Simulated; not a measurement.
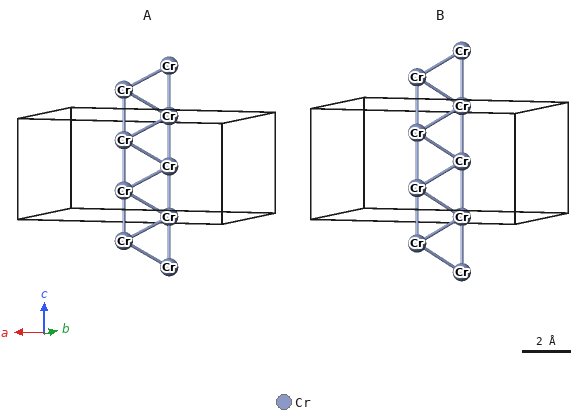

Two geometries of a wire of composition Cr, drawn at one scale. One is the start of a relaxation, the other its converged end. Style: ball-and-stick. Shown: the 2 repeat of the cell, with the vacuum cut short, from a free direction.

Method: DFT PBEsol, scalar-relativistic, plane waves, PAW. Settings: plane-wave cutoff 420 eV; k-point mesh 1 × 1 × 28; occupations gaussian; smearing width 0.05 eV; collinear spin; cell relaxed at fixed a, b, alpha, beta, gamma; force threshold 0.01 eV/Å; at most 45 steps.

Question: Which of the two is the end point?

Answer: Structure A is the relaxed one. Case: strip chain of atoms. The largest moves relative to the structure's centre, 0.014 Å, are those of Cr atoms. Along the periodic axis the drawn cell goes c 4.650 → 4.232 Å (−9.0 %). Among the contacts that change: Cr–Cr 2.325 → 2.116 Å, Cr–Cr 2.291 → 2.265 Å. Bond angles that change, for instance: Cr–Cr–Cr 61.0° → 55.7°, Cr–Cr–Cr 59.5° → 62.2°, Cr–Cr–Cr 120.5° → 117.8°. The energy falls by 0.313 eV per cell of the calculation in 5 accepted moves (6 points after the start). Largest force component: 0.77 eV/Å at the start, 0.00053 eV/Å at the end. The SCF was repeated once at an unchanged geometry on a basis and grid sized afresh for the cell, which shifted the energy by 0.7 meV per cell of the calculation at most.

Limits of the set-up: the k-point mesh may be coarse for a cell with partly filled bands.

The PBEsol cell relaxation behind this (2 atoms in its input) took 46 s on 2 threads of Arm Neoverse V1, with a peak memory of 0.54 GiB. Command: `dft run input.yaml --threads 2 --pin off --max-ram 5120MiB --backend cpu --events-out ev --progress --plain --runs-dir out`. The host was shared with other jobs. The program was a development build.
